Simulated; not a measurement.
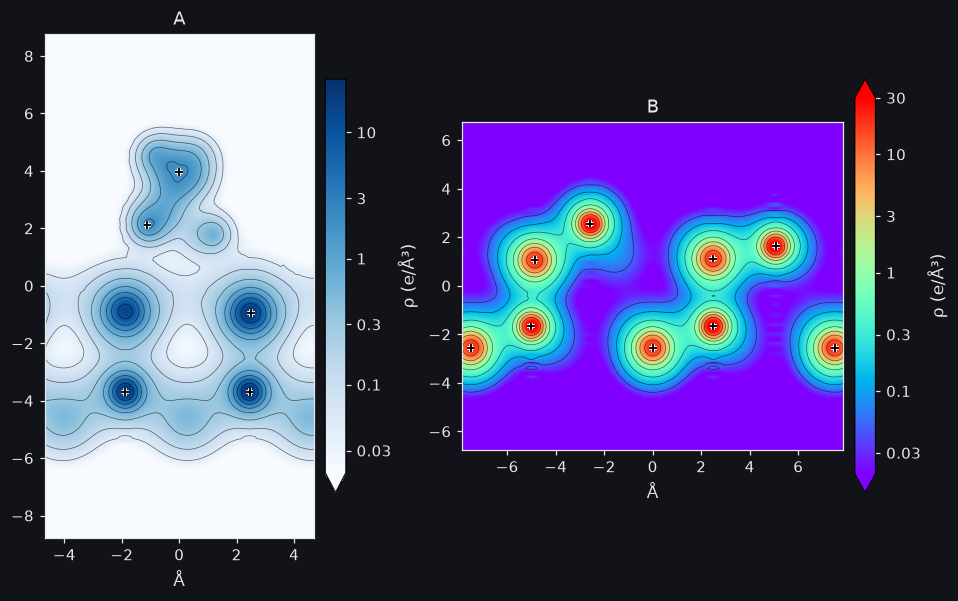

The valence electron density of 2 systems, each on a plane through atoms (crosses mark nuclei in the plane).

All numbers below come from an electronic-structure code, DFT PBE+D3(BJ), scalar-relativistic, plane waves, PAW.

System 1: GaSb (slab), the (110) plane of the calculation cell, a cut from vacuum to vacuum. 

```cif
data_structure
_symmetry_space_group_name_H-M 'P 1'
_symmetry_Int_Tables_number 1
_cell_length_a 8.6681
_cell_length_b 8.6681
_cell_length_c 24.8763
_cell_angle_alpha 90.000
_cell_angle_beta 90.000
_cell_angle_gamma 120.000
_cell_volume 1618.69
loop_
_atom_site_label
_atom_site_type_symbol
_atom_site_fract_x
_atom_site_fract_y
_atom_site_fract_z
_atom_site_occupancy
Sb1 Sb 0.50000 0.00000 0.32159 1
Sb2 Sb 0.50000 0.50000 0.32159 1
Sb3 Sb 0.00000 0.00000 0.32159 1
Sb4 Sb 0.00000 0.50000 0.32159 1
Ga1 Ga 0.16667 0.83333 0.35715 1
Ga2 Ga 0.16667 0.33333 0.35715 1
Ga3 Ga 0.66667 0.83333 0.35715 1
Ga4 Ga 0.66667 0.33333 0.35715 1
Sb5 Sb 0.63999 0.81974 0.47031 1
Sb6 Sb 0.66665 0.33440 0.46972 1
Sb7 Sb 0.18036 0.82862 0.46718 1
Sb8 Sb 0.17557 0.36064 0.46992 1
Ga5 Ga 0.32918 0.67193 0.52763 1
Ga6 Ga 0.32319 0.16710 0.49009 1
Ga7 Ga 0.84071 0.67923 0.49327 1
Ga8 Ga 0.83518 0.15952 0.49065 1
```

System 2: Ga8Sb8H8C3O (slab), the (11̄0) plane of the calculation cell, a cut from vacuum to vacuum. 

```yaml
crystal:
  lattice:
    - [8.66808, 0.00000, 0.00000]
    - [-4.33404, 7.50678, 0.00000]
    - [0.00000, 0.00000, 24.87631]
  atoms:
    - { symbol: Sb, position: [0.50000, 0.00000, 0.32159] }
    - { symbol: Sb, position: [0.50000, 0.50000, 0.32159] }
    - { symbol: Sb, position: [0.00000, 0.00000, 0.32159] }
    - { symbol: Sb, position: [0.00000, 0.50000, 0.32159] }
    - { symbol: Ga, position: [0.16667, 0.83333, 0.35715] }
    - { symbol: Ga, position: [0.16667, 0.33333, 0.35715] }
    - { symbol: Ga, position: [0.66667, 0.83333, 0.35715] }
    - { symbol: Ga, position: [0.66667, 0.33333, 0.35715] }
    - { symbol: Sb, position: [0.63999, 0.81974, 0.47031] }
    - { symbol: Sb, position: [0.66665, 0.33440, 0.46972] }
    - { symbol: Sb, position: [0.18036, 0.82862, 0.46718] }
    - { symbol: Sb, position: [0.17557, 0.36064, 0.46992] }
    - { symbol: Ga, position: [0.32918, 0.67193, 0.52763] }
    - { symbol: Ga, position: [0.32319, 0.16710, 0.49009] }
    - { symbol: Ga, position: [0.84071, 0.67923, 0.49327] }
    - { symbol: Ga, position: [0.83518, 0.15952, 0.49065] }
    - { symbol: C, position: [0.90014, 0.53402, 0.66499] }
    - { symbol: C, position: [0.79680, 0.52147, 0.61432] }
    - { symbol: C, position: [0.62018, 0.51221, 0.62450] }
    - { symbol: O, position: [0.90264, 0.68015, 0.58126] }
    - { symbol: H, position: [0.82390, 0.41398, 0.68959] }
    - { symbol: H, position: [0.92535, 0.65075, 0.68898] }
    - { symbol: H, position: [0.02847, 0.54397, 0.65511] }
    - { symbol: H, position: [0.77445, 0.40467, 0.59040] }
    - { symbol: H, position: [0.63952, 0.63017, 0.64667] }
    - { symbol: H, position: [0.55210, 0.50468, 0.58649] }
    - { symbol: H, position: [0.53294, 0.39265, 0.64803] }
    - { symbol: H, position: [0.02319, 0.69747, 0.57738] }
```

Q: Match each panel to its system.

A: Panel A is system 2, Ga8Sb8H8C3O: the plane holds Ga, Sb, C and H. Panel B is system 1, GaSb: the plane holds Sb and Ga. Ga–Sb (2.63 Å): ρ is about 0.43 e/Å³ halfway.

Run times: of two timed runs behind this (PBE+D3(BJ) single point; inputs of 16 to 28 atoms), the shorter took 18 s of wall time and the longer 23 s, on 4 threads of Intel Xeon 6975P-C (Granite Rapids). Launch command: `dft run input.yaml --threads 4 --pin off --max-ram 10240MiB --backend cpu --events-out ev --progress --plain --runs-dir out`. The hosts were shared, and the program was a development build.
